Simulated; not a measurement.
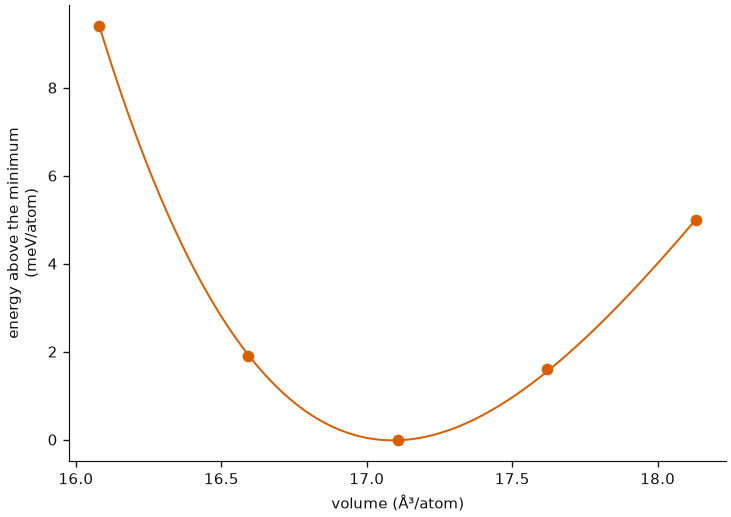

The plot gives the computed energy above the minimum against volume.

How it was computed, with an electronic-structure code: third-order Birch-Murnaghan fit to density functional energies at scaled volumes of the given relaxed cell, shape and atoms relaxed at each volume (as far as symmetry leaves them free); energies count from the fitted minimum; plane waves with PAW datasets, Γ-centred k mesh. Level: PBEsol, no spin polarisation.

> For which of these solids was it computed?
A. MoS₂, R-3m (No. 166)
B. BiPd, P6_3/mmc (No. 194)
C. MgNi₃C, Pm-3m (No. 221)
D. Sn, Fd-3m (No. 227)

A, MoS₂: energy above the minimum from 0.0 meV/atom to 9.4 meV/atom, V0 17.09 Å³/atom, B0 36.6 GPa. The others give: Sn, energy above the minimum from 0.0 meV/atom to 18.3 meV/atom, V0 34.97 Å³/atom, B0 41.3 GPa; MgNi₃C, energy above the minimum from 0.0 meV/atom to 25.7 meV/atom, V0 10.73 Å³/atom, B0 192 GPa; BiPd, energy above the minimum from 0.0 meV/atom to 29.6 meV/atom, V0 22.11 Å³/atom, B0 105 GPa.

For MgNi₃C, limits of the calculation: no spin polarisation, a magnetic state may lie lower.

For MoS₂, limits of the calculation: pressure derivative unusual.

Timing: 20 of the runs behind this (inputs of 2 to 5 atoms) took 3.2 s to 2.3 min of wall time each (median 23 s), on 1 to 4 threads of various Arm Neoverse and Intel Xeon processors. The hosts were shared, so the times are rough. The program was a development build.
